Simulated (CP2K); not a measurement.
# Energy of LiBr along an even scaling of the cell

System: LiBr (2 atoms in the cell).
Method: Kohn-Sham DFT of a periodic cell, PBE, GTH-PBE with UZH-TZVP basis, no spin polarisation (CP2K 2026.2).

The 6 runs differ only in the geometry, by an even scaling of the cell at fixed fractional positions. The structure derives from an entry of the Crystallography Open Database.

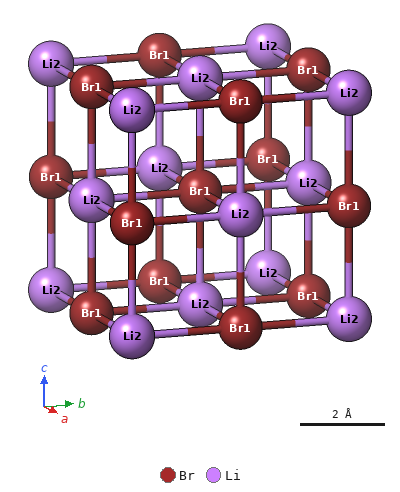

Figure 1. The structure of run 4 (ball-and-stick view of the cell 4 times as large as that of the calculation, set on its symmetry axes, seen slightly off an axis; atoms are numbered from 1 in the order of the input).

**Input of run 4**
```
&GLOBAL
  PROJECT libr_eos
  RUN_TYPE ENERGY_FORCE
  PRINT_LEVEL LOW
&END GLOBAL
&FORCE_EVAL
  METHOD QS
  STRESS_TENSOR ANALYTICAL
  &DFT
    BASIS_SET_FILE_NAME BASIS_MOLOPT_UZH
    POTENTIAL_FILE_NAME POTENTIAL_UZH
    WFN_RESTART_FILE_NAME previous-RESTART.kp
    &MGRID
      CUTOFF 450
      REL_CUTOFF 60
      NGRIDS 4
    &END MGRID
    &QS
      METHOD GPW
      EPS_DEFAULT 1.0E-10
    &END QS
    &KPOINTS
      SCHEME MONKHORST-PACK 8 8 8
      GAMMA_CENTERED T
      SYMMETRY T
      SYMMETRY_BACKEND SPGLIB
    &END KPOINTS
    &SCF
      SCF_GUESS RESTART
      EPS_SCF 1.0E-6
      MAX_SCF 100
      ADDED_MOS 10
      CHOLESKY OFF
      EPS_EIGVAL 1.0E-7
      &DIAGONALIZATION ON
        ALGORITHM STANDARD
      &END DIAGONALIZATION
      &MIXING ON
        METHOD BROYDEN_MIXING
        ALPHA 0.4
        BETA 1.5
        NBUFFER 8
      &END MIXING
      &SMEAR ON
        METHOD FERMI_DIRAC
        ELECTRONIC_TEMPERATURE 580.23
      &END SMEAR
    &END SCF
    &XC
      &XC_FUNCTIONAL PBE
      &END XC_FUNCTIONAL
    &END XC
    &PRINT
      &KPOINTS ON
      &END KPOINTS
      &MULLIKEN ON
      &END MULLIKEN
      &MO ON
        ENERGIES T
        OCCUPATION_NUMBERS T
        &EACH
          QS_SCF 0
        &END EACH
        ADD_LAST NUMERIC
      &END MO
    &END PRINT
  &END DFT
  &SUBSYS
    &CELL
      A 3.9157689188 0.0000000000 0.0000000000
      B 1.9578844594 3.3911553590 0.0000000000
      C 1.9578844594 1.1303851197 3.1972119339
      PERIODIC XYZ
    &END CELL
    &COORD
      SCALED
      Br  0.5000000000 0.5000000000 0.5000000000
      Li  0.0000000000 0.0000000000 0.0000000000
    &END COORD
    &KIND Br
      BASIS_SET TZVP-MOLOPT-PBE-GTH-q7
      POTENTIAL GTH-PBE-q7
    &END KIND
    &KIND Li
      BASIS_SET TZVP-MOLOPT-PBE-GTH-q3
      POTENTIAL GTH-PBE-q3
    &END KIND
    &PRINT
      &ATOMIC_COORDINATES ON
      &END ATOMIC_COORDINATES
      &CELL ON
      &END CELL
    &END PRINT
  &END SUBSYS
  &PRINT
    &FORCES ON
    &END FORCES
    &STRESS_TENSOR ON
    &END STRESS_TENSOR
  &END PRINT
&END FORCE_EVAL
```

Command:
```bash
OMP_NUM_THREADS=1 cp2k.psmp -i libr_eos.inp -o libr_eos.out
```

Lattice vectors (Å) and fractional positions of run 4:
```
   3.915769    0.000000    0.000000
   1.957884    3.391155    0.000000
   1.957884    1.130385    3.197212
Br  0.500000  0.500000  0.500000
Li  0.000000  0.000000  0.000000
```

Run 3 differs from it as follows:
```diff
-      A 3.9157689188 0.0000000000 0.0000000000
-      B 1.9578844594 3.3911553590 0.0000000000
-      C 1.9578844594 1.1303851197 3.1972119339
+      A 3.8638983222 0.0000000000 0.0000000000
+      B 1.9319491612 3.3462341047 0.0000000000
+      C 1.9319491612 1.1154113683 3.1548597692
```

**Results, with one run withheld**

| run | volume per atom (Å³) | free energy per atom, from the lowest run given (meV) | pressure (GPa) | gap on the mesh (eV) |
| --- | --- | --- | --- | --- |
| 1 | 19.563 | 9.96 | 2.25 | 5.14 |
| 2 | 19.979 | 5.04 | 1.55 | 5.05 |
| 3 | 20.395 | ? | ? | ? |
| 4 | 21.228 | 0.00 | −0.16 | 4.78 |
| 5 | 21.644 | 1.03 | −0.62 | 4.71 |
| 6 | 22.060 | 3.20 | −1.04 | 4.63 |

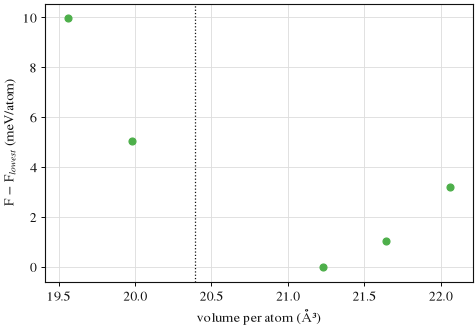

Figure 2. Free energy per atom of the runs given; the dotted line marks run 3.

Fit the runs given and predict run 3.

A cubic polynomial in V^(−2/3) (the Birch–Murnaghan form), fitted to the 5 runs given, misses them by under 0.01 meV per atom. With x = V^(−2/3) − 0.13198 Å⁻², it reads F = 0.13556 + 428.7 x + 2.2042e+05 x² + 3.0347e+05 x³ (meV per atom). At run 3 it gives 1.85 meV per atom, and the run itself gives 1.85. The slope of the fit gives a pressure −dF/dV of 0.92 GPa there, and the run prints 0.92 GPa. The fit has its minimum at 21.089 Å³ per atom, where V d²F/dV² gives 25.4 GPa: the bulk modulus at this level, since symmetry fixes the shape and the positions. The gap on the mesh goes, without turning, from 5.14 eV in run 1 to 4.63 eV in run 6; run 3 has 4.95 eV. These are gaps of this functional on this mesh, which can miss the band edges; they aren't the measured gap.

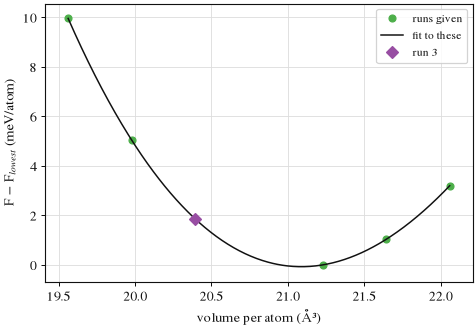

Figure 3. The fit and the withheld run.

**Some lines of the output (run 3)**
```
[...]
 MO| Band gap:            0.230656 a.u.          6.276457 eV
 MO| Band gap:            0.267460 a.u.          7.277952 eV
 MO| Band gap:            0.297450 a.u.          8.094014 eV
 MO| Band gap:            0.282932 a.u.          7.698969 eV
 MO| Band gap:            0.282624 a.u.          7.690584 eV
 MO| Band gap:            0.293242 a.u.          7.979533 eV
 MO| Band gap:            0.294912 a.u.          8.024959 eV
 MO| Band gap:            0.255507 a.u.          6.952705 eV
 MO| Band gap:            0.250090 a.u.          6.805286 eV
 MO| Band gap:            0.283675 a.u.          7.719190 eV
 MO| Band gap:            0.299070 a.u.          8.138095 eV
 MO| Band gap:            0.315183 a.u.          8.576561 eV
 MO| Band gap:            0.327788 a.u.          8.919558 eV
 MO| Band gap:            0.300184 a.u.          8.168413 eV
```

Time and hardware: 6 timed runs behind this (PBE single point; inputs of 2 atoms) took 10 to 18 s of wall time each (median 16 s), on one thread of Arm Neoverse V1. The hosts were shared, so the times are rough.
